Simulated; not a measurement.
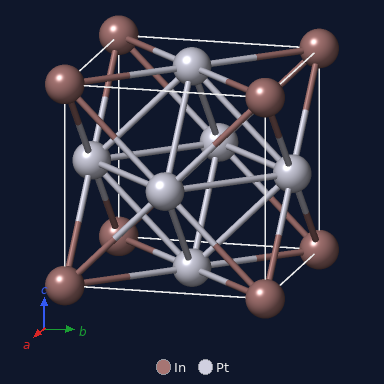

System: InPt₃, space group Pm-3m (No. 221). The picture shows the conventional cell.

The cell holds 4 atoms.

Method: volume and cell lengths of one structure relaxed by several density functionals; plane waves with PAW datasets, Γ-centred k mesh. All runs: no spin polarisation.

```csv
setting,value
occupations,Gaussian
smearing width,0.1 eV
```

The space group named is that of the starting cell.

What does the calculation give for the volume by functional? The cases: PBE; PBEsol; PBE+D3(BJ).

PBEsol gives 15.912 Å³/atom, PBE+D3(BJ) 16.053 Å³/atom and PBE 16.596 Å³/atom.

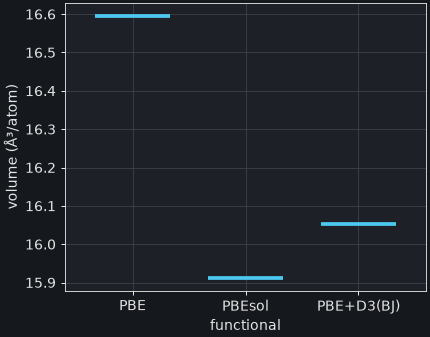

Cost: 3 of the runs behind this (inputs of 4 atoms) took 16 to 27 s of wall time each, on one thread of Intel Xeon 6975P-C (Granite Rapids). The hosts were shared, so the times are rough. The program was a development build.
